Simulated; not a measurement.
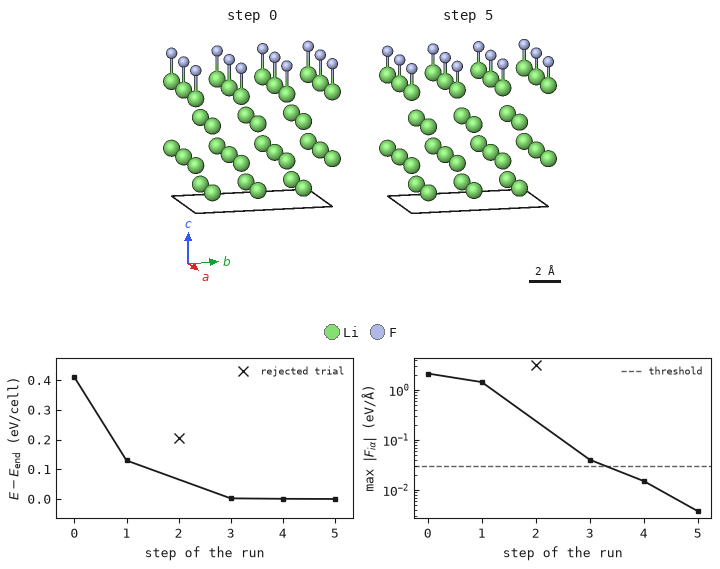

First and last geometry of a constrained relaxation of a slab of composition Li4F (cut from the Fm-3m phase), with the history of the run. The picture is a ball-and-stick view of the 2 × 3 repeat of the cell, outlined in the plane, without the vacuum, seen slightly off an axis.

Case: F put at a top Li site. The slab is the (1 0 0) face of Li with F on it. 2 atoms are held fixed.

Level of theory: DFT PBEsol, scalar-relativistic, plane waves, PAW.

Input file:
```yaml
crystal:
  lattice:
    - [3.0534023709, 0.0, 0.0]
    - [0.0, 3.0534023709, 0.0]
    - [0.0, 0.0, 25.4772445665]
  atoms:
    - { symbol: Li, position: [0.5, 0.5, 0.3336310557] }
    - { symbol: Li, position: [0.0, 0.0, 0.4183765436] }
    - { symbol: Li, position: [0.5, 0.5, 0.5064912706] }
    - { symbol: Li, position: [0.0, 0.0, 0.5914669341] }
    - { symbol: F, position: [0.0, 0.0, 0.6644732592] }
basis:
  ecutwfc: 420
kpoints:
  mp_grid: { grid: [9, 9, 1] }
hamiltonian:
  xc: pbesol
scf:
  occupations: { method: gaussian, width: 0.1 }
output:
  forces: true
  eigenvalues: true
relax:
  adjacent_minimum: "off"
  f_tol: 0.03
  max_steps: 70
  constraints: [{ sites: [0, 1] }]
efield:
  axis: 3
  dipole_correction: true
```

Q: What do the curves and the structures tell?

A: It converged. The largest move is that of Li4, 0.42 Å along the normal (+c). Largest moves by element: Li 0.42 Å, F 0.13 Å. The cell doesn't change. Among the contacts that change: Li4–F5 1.860 → 1.568 Å. The energy falls by 0.410 eV per cell of the calculation in 4 accepted moves (5 points after the start). Largest force component: 2.2 eV/Å at the start, 0.0038 eV/Å at the end. The line search rejected the trial step at point 2 of the run, counted from 0. The run took about 40 core-seconds on a shared host.

Limits of the set-up: the cell has an odd number of electrons but was run without spin polarisation; the periodic images lie only 3.1 Å apart, so the values are limited by the cell's size.
